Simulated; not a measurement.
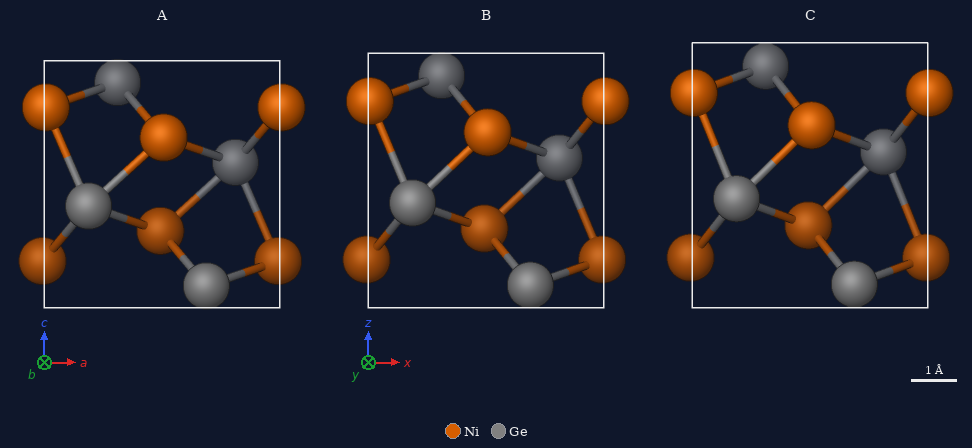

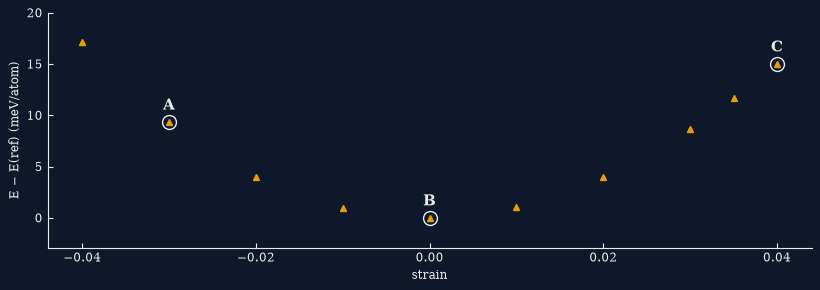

Energy scan for a crystal of NiGe (Pnma), in which the cell is strained along z alone, with the atoms kept at their fractional coordinates. x, y and z are the Cartesian axes of the input. The lettered frames are marked on the plot. Style: ball-and-stick. Shown: the cell of the calculation, along the b axis.

Computed with DFT PBEsol, scalar-relativistic, plane waves, PAW. Set-up: plane-wave cutoff 420 eV; k-point mesh 8 × 12 × 8; occupations gaussian; smearing width 0.15 eV; no spin polarisation. Energies (free energies at the smearing named) are counted from the relaxed crystal.

Question: What does the scan show?

Answer: Of the computed points the lowest is at the strain 0.00, 0.0 meV/atom. The end points stand at 17.1 meV/atom (−0.04) and 15.0 meV/atom (0.04). The curvature at zero strain, (1/V) d²E/dε², is about 250 GPa; it is C₃₃ with clamped ions. The distortion keeps the space group Pnma. At the strain −0.04 the cell of the drawing goes c 5.739 → 5.510 Å.

The computed points:

| strain | E − E(ref) (meV/atom) |
| --- | --- |
| −0.040 | 17.1 |
| −0.030 | 9.3 |
| −0.020 | 4.0 |
| −0.010 | 0.9 |
| 0.000 | 0.0 |
| 0.010 | 1.1 |
| 0.020 | 4.0 |
| 0.030 | 8.7 |
| 0.035 | 11.7 |
| 0.040 | 15.0 |

Limits of the set-up: an element that often carries a moment was run without spin polarisation.

Time and hardware: 10 of the runs behind this (PBEsol single point; inputs of 8 atoms) needed 12 to 78 s of wall time each (median 13 s), on 2 threads of AMD EPYC 9R45 (Zen 5) or Intel Xeon Platinum 8259CL (Skylake/Cascade Lake). Launch command: `dft run input.yaml --threads 2 --pin off --max-ram 5120MiB --backend cpu --events-out ev --progress --plain --runs-dir out`. The hosts were shared, so the times are rough. The program was a development build.
